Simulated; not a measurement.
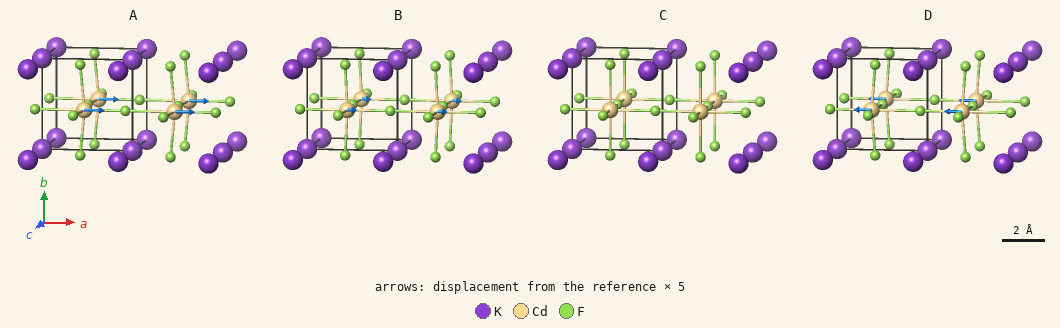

Frames of a one-coordinate scan of solid KCdF$_{3}$ (Pm-3m). A ball-and-stick model of the cell of the calculation, repeated 2 × 1 × 2 with one cell outlined, seen along the c axis, with a slight tilt. Blue arrows: displacements from the reference.

These are results of DFT PBEsol, scalar-relativistic, plane waves, PAW, not measurements. Settings: plane-wave cutoff 420 eV; k-point mesh 6 × 6 × 6; occupations gaussian; smearing width 0.05 eV; no spin polarisation. Energies (free energies at the smearing named) are counted from the cell as listed in its source, which wasn't relaxed.

**What is being scanned?**

The whole Cd sublattice is shifted rigidly, towards the nearest copy of atom 3 (F) at 2.191 Å, all else fixed. In the frames the displacement is −0.20 Å (A), −0.10 Å (B), 0.00 Å (C), 0.175 Å (D). Their energies are 215.6 meV/cell, 49.6 meV/cell, 0.0 meV/cell, 160.9 meV/cell.

Time and hardware: 9 of the runs behind this (PBEsol single point; inputs of 5 atoms) took 2.8 to 7.8 s of wall time each (median 6.6 s), on one thread (processor not recorded). The program was a development build.
